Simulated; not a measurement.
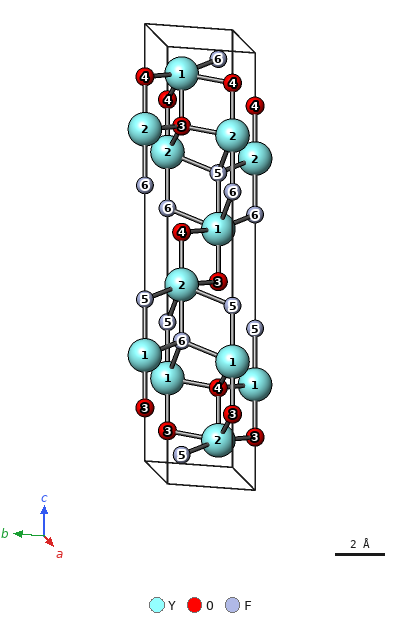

The structure (ball-and-stick view of the cell 3 times as large as that of the calculation, set on its symmetry axes, seen at an oblique angle; atoms are numbered from 1 in the order of the input).

Run report: YOF, single-point calculation

YOF (6 atoms in the cell), computed with DFT, RPBE, plane waves, PAW, no spin polarisation.

The structure derives from an entry of the Crystallography Open Database. Figures and captions count atoms from 1; the log counts them from 0 in places.

**The program's output**
```
basis.fft_grid_basis auto: the FFT boxes are laid along the combinations [[1, 0, -1], [0, 1, -1], [0, 0, 1]] of the cell's own vectors, 3.759, 3.759 and 6.606 Å long. The dense box has 27×27×45 points. Along the cell's own vectors, as sized, it would have 45×45×45, 2.78 times as many. Of the 12 symmetry operations that the crystal satisfies within crystal.symmetry.tolerance (time reversal apart; of a slab, those that keep its plane) the dense box along the cell's own vectors carries 12, and the one as laid loses 8 of those. basis.fft_grid_basis: typed keeps the cell's own vectors: state it where this run's energies or levels are differenced outside the engine with another run's, or held beside a run that keeps those vectors.
Engine: dft, x86_64-unknown-linux-gnu
Pseudopotentials: kind: paw
Pseudopotential: Y, paw, valence charge 11, recommended cutoff 420 eV (normal), Y.paw
Pseudopotential: O, paw, valence charge 6, recommended cutoff 420 eV (normal), O.paw
Pseudopotential: F, paw, valence charge 7, recommended cutoff 420 eV (normal), F.paw
Functional definition: RPBE
  parameter kappa = 0.804
  parameter beta = 0.06672455060314922
  exchange = rpbe_x(kappa = kappa, mu = beta*pi^2/3)
  correlation = pbe_c(beta = beta)
Crystal: 6 atoms, lattice volume = 76.346 Å³
Basis set: ecut = 420 eV, 1497 PW (Γ), FFT grids on a1−a3, a2−a3, a3, exchange–correlation on 54×54×90 points (8 copies of the dense FFT grid, shifted against one another)
Bands: 30, of which v1, the nominal top of the filled ones, is band 24 counted from 1 (23 counted from 0)
Symmetry: 12 space group operations
Space group: R-3m (ITA 166), of the structure as read, at distance tolerance 4.2e-5 Å
k-points: 32 of 216
Non-local potential: Y, projectors of the file, l = 0: 3, l = 1: 2, l = 2: 2, l = 3: 1
Non-local potential: O, projectors of the file, l = 0: 2, l = 1: 2, l = 2: 1
Non-local potential: F, projectors of the file, l = 0: 2, l = 1: 2, l = 2: 1
PAW form: soft (Blöchl's): semilocal exchange-correlation on the pseudo side does not see the compensation charge
PAW frozen core: Y, regenerated for the run's functional, and the local potential with it (the file was generated under x = pbe(κ = 0.804, μ = 0.2195149727645171), c = pbe(β = 0.06672455060314922))
PAW frozen core: O, regenerated for the run's functional, and the local potential with it (the file was generated under x = pbe(κ = 0.804, μ = 0.2195149727645171), c = pbe(β = 0.06672455060314922))
PAW frozen core: F, regenerated for the run's functional, and the local potential with it (the file was generated under x = pbe(κ = 0.804, μ = 0.2195149727645171), c = pbe(β = 0.06672455060314922))
PAW one-centre angular grid: Y, 590 points (default); XC on 64 Gauss nodes
PAW one-centre angular grid: O, 110 points (default); XC on 64 Gauss nodes
PAW one-centre angular grid: F, 110 points (default); XC on 64 Gauss nodes
Initial density: superposition of atomic densities (neutral atoms: chi_scale 0, normalization atom), corrected by the library's trained network
Initial wavefunctions: pseudopotential atomic-orbital guess
Functional: x = rpbe, c = pbe(β = 0.06672455060314922)
SCF iter   1: F=—  HF=-10482.386615 eV  |F-HF|=—  |Δ(HF+E_count)|=         —  Δρ=4.40e-3  dr2=1.39e-2  ethr=1.77e-3  ⟨swp⟩=4.4  Hψ=3476  notcnv=0  defer=88
preconditioner: auto → Resta (q_TF=auto, 2.525 Å⁻¹)  ε∞=3.7  [insulator: Δε(μ)=5.237 eV  Ē_g=17.304 eV  n_scr=22 (ndim 4)  ℏωp=28.2 eV  f_vac=0.053  ε∞_Penn≈3.7]
SCF iter   2: F=—  HF=-10482.386200 eV  |F-HF|=—  |Δ(HF+E_count)|=   4.14e-4  Δρ=4.01e-3  dr2=7.37e-3  ethr=2.90e-5  ⟨swp⟩=2.2  Hψ=1955  notcnv=0  defer=125
SCF iter   3: F=—  HF=-10482.384558 eV  |F-HF|=—  |Δ(HF+E_count)|=   1.64e-3  Δρ=9.64e-4  dr2=9.02e-4  ethr=1.54e-5  ⟨swp⟩=2.0  Hψ=1437  notcnv=0  defer=94
automatic band count: iteration 3 solves 29 bands in place of 30: the levels show a gap, and the empty bands left out lie too high to hold charge; the band table lists the bands solved (type scf.n_extra_bands for more)
SCF iter   4: F=—  HF=-10482.384564 eV  |F-HF|=—  |Δ(HF+E_count)|=   6.49e-6  Δρ=4.47e-4  dr2=1.12e-4  ethr=1.88e-6  ⟨swp⟩=2.0  Hψ=1426  notcnv=0  defer=94
SCF iter   5: F=—  HF=-10482.384566 eV  |F-HF|=—  |Δ(HF+E_count)|=   1.72e-6  Δρ=1.11e-4  dr2=9.46e-6  ethr=2.34e-7  ⟨swp⟩=2.0  Hψ=1570  notcnv=0  defer=6
SCF iter   6: F=—  HF=-10482.384803 eV  |F-HF|=—  |Δ(HF+E_count)|=   2.37e-4  Δρ=4.49e-5  dr2=1.62e-6  ethr=1.97e-8  ⟨swp⟩=2.0  Hψ=1690  notcnv=0  defer=6
SCF iter   7: F=-10482.384811 eV  HF=-10482.384810 eV  |F-HF|=4.04e-7  |Δ(HF+E_count)|=   7.26e-6  Δρ=9.41e-6  dr2=6.25e-8  ethr=2.08e-10  ⟨swp⟩=6.4  Hψ=5164  notcnv=0
SCF 1 converged in 7 iterations: F = -10482.384811 eV  dr2 = 6.25e-8
  greatest PAW one-centre occupation: 0.994 electrons in one spin orbital (limit 2), on the Y atom at site 1 (counted from 0), in its partial waves of l = 0
```

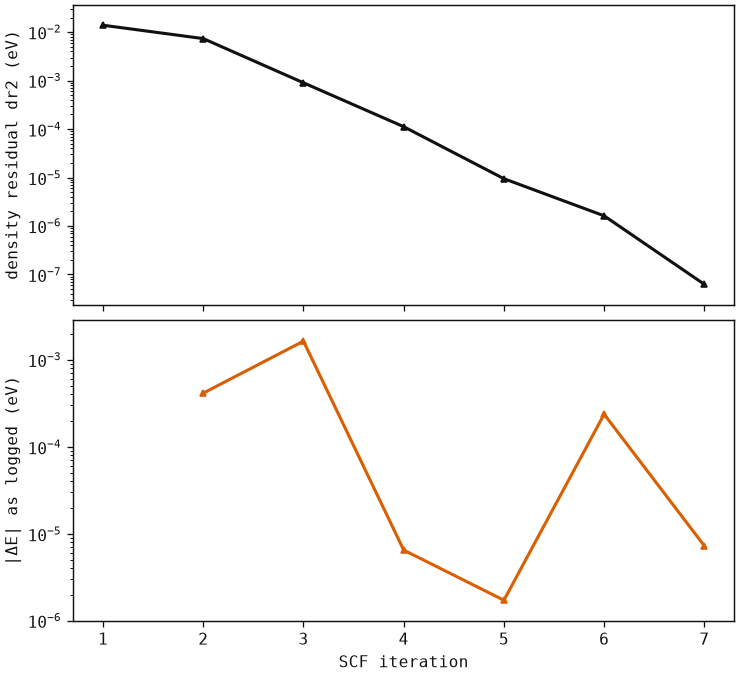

Convergence of the self-consistent field: density residual dr2 and size of the energy change against the SCF iteration. The residual falls at every step.

```
SCF converged after 7 iterations
Free energy (F): -10482.384811 eV
Harris-Foulkes:  -10482.384810 eV  (|F-HF|=4.04e-7)
Internal energy: -10482.384811 eV  (E = F + TS)
E sigma→0 (E₀):  -10482.384811 eV
Fermi energy:    8.826644 eV
--- Per-component energies (eV) ---
  E_band       = -180.849539
  E_kinetic    = 1388.115561
  E_local      = -2688.221596  (includes V_loc(G=0)·N_el)
  E_nonlocal   = 336.454413
  E_hartree    = 945.711484
  E_xc         = -663.822834
  E_vxc        = -801.643834  (∫ρ·V_xc dr)
  E_paw        = -6386.979642  (= ΣΔE_a)
  E_vpaw       = -306.984930  (= ΣTr[D̂ρ^β])
  E_aug_tail   = 0.009076  (compensation charges beyond the density's cutoff)
  E_ewald      = -3413.420028
  E_core_change = -0.231246  (= ΣΔE_core)
  E_smearing   = -0.000000  (= −TS)
  E_closure    = 0.000000  (closes the sum)
  Σ components = -10482.384811   (vs F -10482.384811, Δ=0.00e0)
--- Forces (eV/Å), atoms counted from 1 ---
  atom   1  Y      0.00000000    -0.00000000    -0.01586506
  atom   2  Y      0.00000000     0.00000000     0.01586506
  atom   3  O      0.00000000    -0.00000000    -0.03423752
  atom   4  O      0.00000000     0.00000000     0.03423752
  atom   5  F      0.00000000    -0.00000000    -0.02284510
  atom   6  F      0.00000000     0.00000000     0.02284510
  max |Σ_I F_I| component: 3.47e-18 eV/Å
--- Stress (GPa, compression-positive) ---
       12.098284       0.000000       0.000000
        0.000000      12.098284       0.000000
        0.000000       0.000000      12.218763
  P = ⅓ Tr σ = 12.1384 GPa (121.384 kbar)
--- Band table (eV; the first three rows and the last of 32) ---
  k-point 0: bands = ["-30.8128", "-30.7426", "-14.0872", "-13.1067", "-11.0802", "-10.7518", "-10.7518", "-10.6590", "-10.6525", "-10.6525", "-6.6092", "-6.3066", "4.2021", "4.3177", "4.3177", "5.1948", "5.1948", "5.3602", "7.0779", "7.2895", "7.2895", "7.8354", "7.8354", "8.6769", "14.8788", "15.2114", "15.2114", "15.8631", "15.8631"]
  k-point 1: bands = ["-30.7982", "-30.7369", "-14.0543", "-13.2359", "-11.3890", "-10.8716", "-10.7787", "-10.6816", "-10.6717", "-10.4178", "-6.4214", "-6.2077", "4.2102", "4.3747", "4.4978", "5.1747", "5.3461", "5.3897", "7.0408", "7.2151", "7.3576", "7.7364", "7.9737", "8.5924", "15.1295", "15.2976", "15.4697", "15.6525", "16.0793"]
  k-point 2: bands = ["-30.7658", "-30.7286", "-13.9799", "-13.5033", "-11.6301", "-11.2007", "-10.8316", "-10.7393", "-10.6294", "-10.2969", "-6.0633", "-5.9805", "4.2488", "4.4663", "4.4791", "5.2993", "5.4867", "5.7553", "6.6333", "7.1274", "7.5843", "8.0172", "8.2883", "8.4984", "14.8085", "15.5010", "15.5535", "16.4285", "16.4307"]
  k-point 31: bands = ["-30.7987", "-30.7569", "-14.0548", "-13.1018", "-11.4550", "-10.7332", "-10.7332", "-10.6717", "-10.6717", "-10.2362", "-6.6367", "-6.4103", "4.4530", "4.4530", "4.4994", "5.0671", "5.0671", "5.4778", "6.8105", "7.3944", "7.3944", "7.6555", "7.6555", "8.3225", "15.2270", "15.2270", "15.4565", "16.0146", "16.0146"]
```

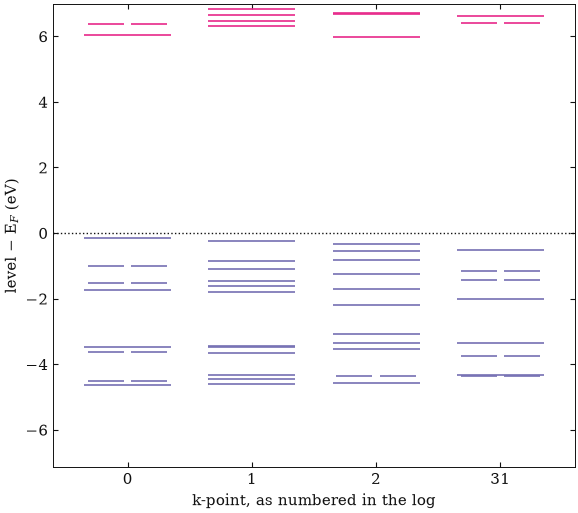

Kohn–Sham levels near the Fermi level (dotted) at the few k-points that the log prints; levels within 0.02 eV of each other stand side by side. Among these points the highest filled and lowest empty levels are 6.13 eV apart; the gap on the full mesh, 5.19 eV, has an edge at a point that isn't printed.

The run was set up as follows.

**Input file**
```yaml
crystal:
  lattice:
    - [1.8794215548, 1.0850845406, 6.2394884379]
    - [-1.8794215548, 1.0850845406, 6.2394884379]
    - [0.0, -2.1701690811, 6.2394884379]
  atoms:
    - { symbol: "Y", position: [0.241463606, 0.241463606, 0.241463606] }
    - { symbol: "Y", position: [0.758536394, 0.758536394, 0.758536394] }
    - { symbol: O, position: [0.1213711671, 0.1213711671, 0.1213711671] }
    - { symbol: O, position: [0.8786288329, 0.8786288329, 0.8786288329] }
    - { symbol: F, position: [0.3697156195, 0.3697156195, 0.3697156195] }
    - { symbol: F, position: [0.6302843805, 0.6302843805, 0.6302843805] }
basis:
  ecutwfc: 420
kpoints:
  mp_grid: { grid: [6, 6, 6] }
hamiltonian:
  xc: rpbe
scf:
  occupations: { method: fixed }
  mixing: { algorithm: msr1, beta: 0.9, ndim: 4 }
output:
  forces: true
  eigenvalues: true
  stress: true
```

Launched with:
```bash
dft run input.yaml --threads 2 --pin off --max-ram 7168MiB --backend cpu --events-out ev --progress --plain --runs-dir out
```

**Summary**

- outcome: converged
- space group (tolerance 0.01 Å): R-3m (166)
- electrons treated: 48
- free energy: −10482.3848 eV
- Fermi energy: 8.827 eV
- gap on the k-point mesh: 5.19 eV
- pressure: 12.14 GPa
- largest force (length of the vector): 0.034 eV/Å
- hardware: 2 threads of AMD EPYC (Zen 3), 189 GiB of memory available, shared host
- wall time: 7.9 s (CPU time 8.8 s)
- peak memory: 0.4 GiB

Settings chosen away from the usual ones: hamiltonian.xc set to rpbe (from pbesol); scf.mixing.algorithm set to msr1; scf.mixing.beta set to 0.9; scf.mixing.ndim set to 4. The cell is under a pressure of 12.1 GPa at this level, so it is not at its equilibrium volume.
